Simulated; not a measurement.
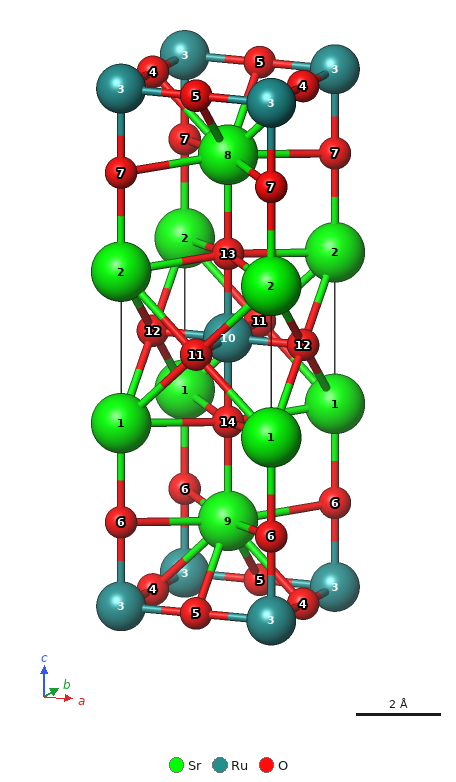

**Figure 1.** The structure (ball-and-stick view of the cell of the calculation, seen slightly off an axis; atoms are numbered from 1 in the order of the input).

# Sr₂RuO₄: single-point calculation (part 1 of 2)

System: Sr₂RuO₄ (14 atoms in the cell).
Method: DFT PBE+U, scalar-relativistic, plane waves, PAW, Ueff = 2.5 eV on Ru d, spin-polarised.

The structure derives from an entry of the Crystallography Open Database. Figures and captions count atoms from 1; the log counts them from 0 in places.

## Log
```
Warning: crystal.lattice misses the space group found at crystal.symmetry.tolerance 1.0e-5 in a digit that the deck types, which is why this is a warning: making the lattice exact moves one of its numbers by a whole unit of that number's last typed decimal, or more. The operation that it misses by the most changes a squared length by the fraction 1.84e-9. The run uses the lattice that is a stretch of the typed one, with no rotation, onto the one that keeps every operation to a double's rounding (on a very oblique basis the stretch itself rounds by more); the deck's lattice vector that moved farthest moved by 1.80e-9 Å. To run the lattice as typed, set crystal.symmetry.detect: false (a key that needs symmetry detection or time reversal refuses this as the deck is read). crystal.lattice made exact, in Å and degrees: [[3.9221558498, -1.918852225969886e-20, -2.0749752330574082e-10], [-1.8014132585026698e-20, 3.9221558498, -7.032061484871517e-10], [6.755888955826456e-10, 2.2895611362230497e-9, 12.770103935]]. Pasted over the deck's crystal.lattice, beside positions in fractional coordinates, it runs the same cell (given as lengths and angles, that cell in the form's own orientation, a rigid turn of the misfit's size from the one run here, for which a checkpoint.post_process_only pass over this run's state can be refused: where this run relaxes nothing, give such a pass this deck's own crystal.lattice, as typed; behind a relaxation, as crystal.lattice, the state's own cell, identity.cell in its checkpoint.json), and a matrix so pasted ends this notice, except on a very skew basis of the lattice, where the rounding of the pasted numbers themselves can read as a misfit: the cell is then moved again, and that move is told again. The lattice as run is in this notice's lattice.as_run_ang field (Run.prep()["deck_notices"] in Python, the deck_notice line of an events file, deck_notices of dft run --dry-run=json, or deck_notices in record.json in the deck's checkpoint.write directory).
checkpoint.read: the saved state is not known to keep all of this run's symmetry; the run is made under 4 of its 16 symmetry operations, on 40 k-points of its mesh in the place of 20
Sr: projections on atomic orbitals take those of the free atom [Ar 3d10] 4s2 4p6 5s2, of charge +0.00 (hamiltonian.pseudopotentials.projection_atoms); the dataset's partial waves leave at most 2.8e-6 of an orbital's norm unspanned inside its sphere
Ru: projections on atomic orbitals take those of the free atom [Ar 3d10] 4s2 4p6 4d7 5s1, of charge +0.00 (hamiltonian.pseudopotentials.projection_atoms); the dataset's partial waves leave at most 8.1e-6 of an orbital's norm unspanned inside its sphere
O: projections on atomic orbitals take those of the free atom [He] 2s2 2p4, of charge +0.00 (hamiltonian.pseudopotentials.projection_atoms); the dataset's partial waves leave at most 1.9e-8 of an orbital's norm unspanned inside its sphere
Engine: dft, x86_64-unknown-linux-gnu
Pseudopotentials: kind: paw
Pseudopotential: Sr, paw, valence charge 10, recommended cutoff 420 eV (normal), Sr.paw
Pseudopotential: Ru, paw, valence charge 16, recommended cutoff 420 eV (normal), Ru.paw
Pseudopotential: O, paw, valence charge 6, recommended cutoff 420 eV (normal), O.paw
Functional definition: PBE
  parameter kappa = 0.804
  parameter beta = 0.06672455060314922
  exchange = pbe_x(kappa = kappa, mu = beta*pi^2/3)
  correlation = pbe_c(beta = beta)
Crystal: 14 atoms, lattice volume = 196.446 Å³
Basis set: ecut = 420 eV, 3851 PW (Γ), exchange–correlation on 54×54×180 points (8 copies of the dense FFT grid, shifted against one another)
Bands: 76, of which v1, the nominal top of the filled ones, is band 60 counted from 1 (59 counted from 0)
Symmetry: 4 space group operations
k-points: 40 of 72
Non-local potential: Sr, projectors of the file, l = 0: 3, l = 1: 2, l = 2: 2
Non-local potential: Ru, projectors of the file, l = 0: 3, l = 1: 2, l = 2: 2, l = 3: 1
Non-local potential: O, projectors of the file, l = 0: 2, l = 1: 2, l = 2: 1
PAW form: soft (Blöchl's): semilocal exchange-correlation on the pseudo side does not see the compensation charge
PAW one-centre angular grid: Sr, 110 points (default); XC on 64 Gauss nodes
PAW one-centre angular grid: Ru, 590 points (default); XC on 64 Gauss nodes
PAW one-centre angular grid: O, 110 points (default); XC on 64 Gauss nodes
Initial density: read from a saved state, or passed on in memory by an earlier SCF of this step, an earlier step, the calling program or the single point that the run made first
Stability of the state it starts from, as read at its close in the collinear treatment: not read negative (lowest Ritz value 0.16 of the free energy's curvature over one without interaction, by its minimisation under the symmetry group of the SCF that read it); nothing settles its magnetic order
Starting moments: Σ|m| = 4 μB on 2 of 14 sites; this step starts from the density that it was given
Initial wavefunctions: pseudopotential atomic-orbital guess
Functional: x = pbe(κ = 0.804, μ = 0.2195149727645171), c = pbe(β = 0.06672455060314922)
iter 1 solved again at ethr=1.65e-5 eV; its pass at ethr=3.10e-3 eV (dr2=1.98e-2 eV) is discarded
SCF iter   1: F=—  HF=-30478.852280 eV  |F-HF|=—  |Δ(HF+E_count)|=         —  Δρ=2.30e-3 (↑2.30e-3 ↓2.30e-3)  dr2=1.92e-2  dr2_m=4.16e-3  M=-0.000 μB ∫|m|=4.071 μB  β_m=0.30  ethr=1.65e-5  ⟨swp⟩=4.1  Hψ=41606  notcnv=0
preconditioner: auto → Resta (q_TF=auto, 2.513 Å⁻¹)  ε∞=4.7  [insulator: Δε(μ)=0.177 eV  Ē_g=13.500 eV  σ=0.050 eV  W_gap=0.98  n_scr=58 (ndim 8)  ℏωp=26.0 eV  f_vac=0.021  D(μ)=0.09/eV (n_scr^D=0)  ε∞_Penn≈4.7]
spin=Collinear: Resta preconditioning applied to the charge; magnetization (m = ρ↑ − ρ↓) channel mixes plain (no charge-response kernel on spin).
SCF iter   2: F=—  HF=-30478.852277 eV  |F-HF|=—  |Δ(HF+E_count)|=   2.54e-6  Δρ=1.50e-3 (↑1.50e-3 ↓1.50e-3)  dr2=4.01e-3  dr2_m=2.22e-3  M=-0.000 μB ∫|m|=4.070 μB  β_m=0.47  ethr=1.60e-5  ⟨swp⟩=2.0  Hψ=8144  notcnv=0
SCF iter   3: F=—  HF=-30478.854815 eV  |F-HF|=—  |Δ(HF+E_count)|=   2.54e-3  Δρ=6.77e-4 (↑6.77e-4 ↓6.77e-4)  dr2=1.13e-3  dr2_m=4.44e-4  M=-0.000 μB ∫|m|=4.069 μB  β_m=0.55  ethr=3.34e-6  ⟨swp⟩=2.0  Hψ=10705  notcnv=0
SCF iter   4: F=—  HF=-30478.855473 eV  |F-HF|=—  |Δ(HF+E_count)|=   6.58e-4  Δρ=1.44e-4 (↑1.44e-4 ↓1.44e-4)  dr2=3.70e-5  dr2_m=1.64e-5  M=-0.000 μB ∫|m|=4.069 μB  β_m=0.78  ethr=9.40e-7  ⟨swp⟩=2.0  Hψ=10867  notcnv=0
SCF iter   5: F=—  HF=-30478.855894 eV  |F-HF|=—  |Δ(HF+E_count)|=   4.21e-4  Δρ=8.88e-5 (↑8.87e-5 ↓8.88e-5)  dr2=5.03e-5  dr2_m=2.59e-6  M=0.000 μB ∫|m|=4.069 μB  β_m=0.70  ethr=3.08e-8  ⟨swp⟩=2.0  Hψ=10755  notcnv=0
SCF iter   6: F=—  HF=-30478.855891 eV  |F-HF|=—  |Δ(HF+E_count)|=   2.36e-6  Δρ=2.68e-5 (↑2.68e-5 ↓2.68e-5)  dr2=2.08e-6  dr2_m=4.48e-7  M=0.000 μB ∫|m|=4.069 μB  β_m=0.75  ethr=3.08e-8  ⟨swp⟩=2.0  Hψ=9460  notcnv=0
SCF iter   7: F=—  HF=-30478.855892 eV  |F-HF|=—  |Δ(HF+E_count)|=   9.86e-7  Δρ=1.16e-5 (↑1.16e-5 ↓1.16e-5)  dr2=3.05e-7  dr2_m=1.06e-7  M=-0.000 μB ∫|m|=4.069 μB  β_m=0.87  ethr=1.74e-9  ⟨swp⟩=2.0  Hψ=10744  notcnv=0
SCF iter   8: F=-30478.855893 eV  HF=-30478.855893 eV  |F-HF|=1.28e-9  |Δ(HF+E_count)|=   2.83e-7  Δρ=2.06e-6 (↑2.05e-6 ↓2.06e-6)  dr2=1.09e-8  dr2_m=3.03e-9  M=0.000 μB ∫|m|=4.069 μB  ethr=8.33e-11  ⟨swp⟩=9.3  Hψ=28807  notcnv=0
SCF 1 converged in 8 iterations: F = -30478.855893 eV  dr2 = 1.09e-8
  greatest PAW one-centre occupation: 0.999 electrons in one spin orbital (limit 2), on the Ru atom at site 2 (counted from 0), in its partial waves of l = 0
WARN: this result may not be the lowest state: it starts from a saved state, and a run that led to that state saw a lower one. See that run's warnings
SCF converged after 8 iterations
Magnetization: 0.0000 μB (60.0000 up, 60.0000 down)
Absolute magnetization: 4.0769 μB (∫|ρ↑−ρ↓|, with the PAW one-centre terms)
Spin contamination: 2.0090 ħ² per cell (⟨S²⟩ above its minimum at these occupations)
Per-site moments (μB) at R_I (Å): [(-0.00363800711076077, 1.007923341192576), (-0.003638007110760815, 1.007923341192576), (1.0492040675521364, 0.80894464402125), (0.19627167414561889, 0.80894464402125), (0.1962718330172056, 0.80894464402125), (0.04125480305352426, 0.85493565048393), (0.04125480305352388, 0.85493565048393), (0.0036380164760269475, 1.0079233411925768), (0.0036380164760265797, 1.0079233411925757), (-1.04920413531815, 0.80894464402125), (-0.19627166633717338, 0.80894464402125), (-0.1962719494286367, 0.80894464402125), (-0.041254673244907974, 0.85493565048393), (-0.04125467324490769, 0.8549356504839305)]
Free energy (F): -30478.855893 eV
Harris-Foulkes:  -30478.855893 eV  (|F-HF|=1.28e-9)
Internal energy: -30478.855751 eV  (E = F + TS)
E sigma→0 (E₀):  -30478.855822 eV
Entropy (-TS):   -0.000141 eV (-0.010 meV/atom)
Fermi energy:    10.815303 eV
--- Per-component energies (eV) ---
  E_band       = -659.469644
  E_kinetic    = 3406.290117
  E_local      = -10056.924734  (includes V_loc(G=0)·N_el)
  E_nonlocal   = 1880.388366
  E_hartree    = 3444.719753
  E_xc         = -1667.025370
  E_vxc        = -1882.986811  (∫ρ·V_xc dr)
  E_hubbard    = 4.084278  (on-site DFT+U / exact-exchange correction)
  E_vhub       = -7.693431  (the Hubbard potential's part of the band-sum identity)
  E_paw        = -18962.666453  (= ΣΔE_a)
  E_vpaw       = -888.001925  (= ΣTr[D̂ρ^β])
  E_aug_tail   = 0.019129  (compensation charges beyond the density's cutoff)
  E_ewald      = -8527.740838
  E_smearing   = -0.000141  (= −TS)
  E_closure    = -0.000000  (closes the sum)
  Σ components = -30478.855893   (vs F -30478.855893, Δ=0.00e0)
--- Forces (eV/Å), atoms counted from 1 ---
  atom   1  Sr     0.00000000     0.00000000     0.03495336
  atom   2  Sr    -0.00000000    -0.00000000    -0.03495336
  atom   3  Ru     0.00000000    -0.00000000     0.00000000
  atom   4  O      0.00000000    -0.00000000     0.00000000
  atom   5  O      0.00000000    -0.00000000     0.00000000
  atom   6  O     -0.00000000    -0.00000000    -0.07180594
  atom   7  O      0.00000000     0.00000000     0.07180594
  atom   8  Sr     0.00000000     0.00000000     0.03495239
  atom   9  Sr    -0.00000000    -0.00000000    -0.03495239
  atom  10  Ru     0.00000000    -0.00000000     0.00000000
  atom  11  O     -0.00000000     0.00000000     0.00000000
  atom  12  O      0.00000000     0.00000000     0.00000000
  atom  13  O     -0.00000000    -0.00000000    -0.07180926
  atom  14  O      0.00000000     0.00000000     0.07180926
  max |Σ_I F_I| component: 0.00e0 eV/Å
--- Stress (GPa, compression-positive) ---
        0.761046       0.000000      -0.000000
       -0.000000       0.761111      -0.000000
       -0.000000      -0.000000      -0.495559
  P = ⅓ Tr σ = 0.3422 GPa (3.422 kbar)
--- Band table (eV; the first three rows and the last of 80) ---
```

The PBE+U single point behind this (14 atoms in its input) needed 7.5 s of wall time on 8 threads of Intel Xeon 6975P-C (Granite Rapids), with a peak memory of 1.7 GiB. The host was shared, and the program was a development build.
